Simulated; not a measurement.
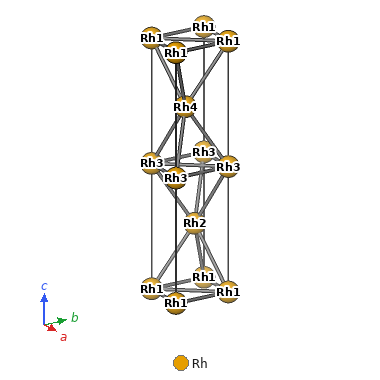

The system is Rh (P6_3/mmc, No. 194; 4 atoms in the cell); the picture shows the reference structure. The energy is mapped over the lattice constants a and c of the conventional cell. First axis: lattice constant a (and b). Second axis: lattice constant c. Nothing is relaxed (symmetry fixes all fractional coordinates). Grid: 7 × 7 points. Points are written as (first, second). Energies are in meV/atom, from the lowest grid point. These are results of an electronic-structure code, DFT PBEsol, scalar-relativistic, plane waves, PAW, not measurements. Settings: cutoff 420 eV, k-mesh 18×18×6 in the order of the run's cell vectors, gaussian smearing 0.15 eV, no spin polarisation.

Its coordinates:

```
CELL_PARAMETERS angstrom
2.67556 0.00000 0.00000
-1.33778 2.31711 0.00000
0.00000 0.00000 8.72751
ATOMIC_POSITIONS crystal
Rh 0.00000 0.00000 0.00000
Rh 0.33333 0.66667 0.25000
Rh 0.00000 0.00000 0.50000
Rh 0.66667 0.33333 0.75000
```

Range: lattice constant a (and b) from 2.595 to 2.756 Å; lattice constant c from 8.029 to 9.426 Å.

> Predict the map.

The lowest grid point is at (2.676 Å, 8.728 Å). It is the only kind of minimum in the scanned range. The highest grid point, (2.595 Å, 8.029 Å), lies 345 meV/atom above the lowest. Round the minimum the valley is somewhat tilted: raising lattice constant a (and b) shifts the best value of lattice constant c downwards (coupling k₁₂/√(k₁₁k₂₂) about 0.4).

```tsv
lattice constant c ↓, lattice constant a (and b) →	2.595	2.622	2.649	2.676	2.702	2.729	2.756
9.426	120	105	105	117	140	173	214
9.193	75	55	49	56	74	102	139
8.960	53	26	14	15	27	50	82
8.728	61	26	6	0	6	22	47
8.495	106	62	33	18	15	23	41
8.262	197	141	102	76	63	62	70
8.029	345	275	222	184	159	145	142
```

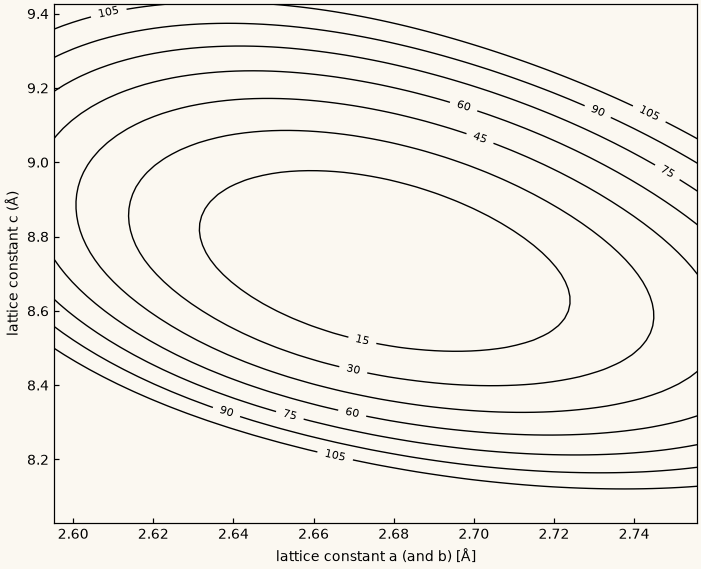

In the figure: contour lines labelled in meV/atom (none above 105). Between grid points the surface is interpolated.

Time for the 49 points that were run: 8 min on 2 threads of Arm Neoverse V1 (shared host).

PAW datasets: the set soft_1.
